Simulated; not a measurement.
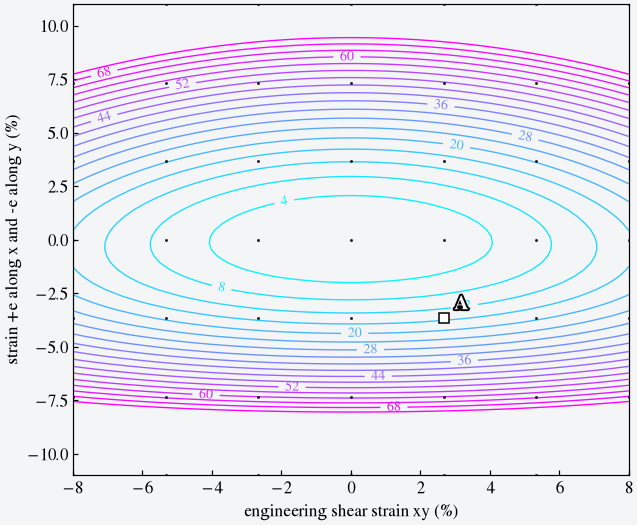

CdTe (P3_121, No. 152; 6 atoms in the cell). The energy is mapped over two homogeneous strains (x along [1 0 0], y along [1 2 0], z along [0 0 1] of the conventional cell). First axis: engineering shear strain xy. Second axis: strain +e along x and -e along y. Nothing is relaxed (fractional coordinates fixed). Grid: 7 × 7 points; 28 points were computed and 21 follow by symmetry. Points are written as (first, second). Energies are in meV/atom, from the lowest grid point. Theory: DFT PBEsol, scalar-relativistic, plane waves, PAW. Settings: cutoff 420 eV, k-mesh 9×9×4 in the order of the run's cell vectors, gaussian smearing 0.03 eV, no spin polarisation.

Drawn: contour lines labelled in meV/atom (none above 72), dots at the grid points, the point A. Between grid points the surface is interpolated.

Is A at rest? If not, where is it pushed?

A, at (2.7 %, −3.7 %), is not a stationary point. The computed force is 1 meV/atom for each 1 % towards smaller values of engineering shear strain xy and 7.7 meV/atom for each 1 % towards larger values of the second coordinate.

PAW datasets: the set soft_1.

Run time: the run behind this (6 atoms in its input) took 22 min of wall time on 4 threads of Arm Neoverse V1. Command: `dft run input.yaml --threads 4 --pin off --max-ram 8192MiB --backend cpu --events-out ev --progress --plain --runs-dir out`. The host was shared, so the time is rough. The program was a development build.
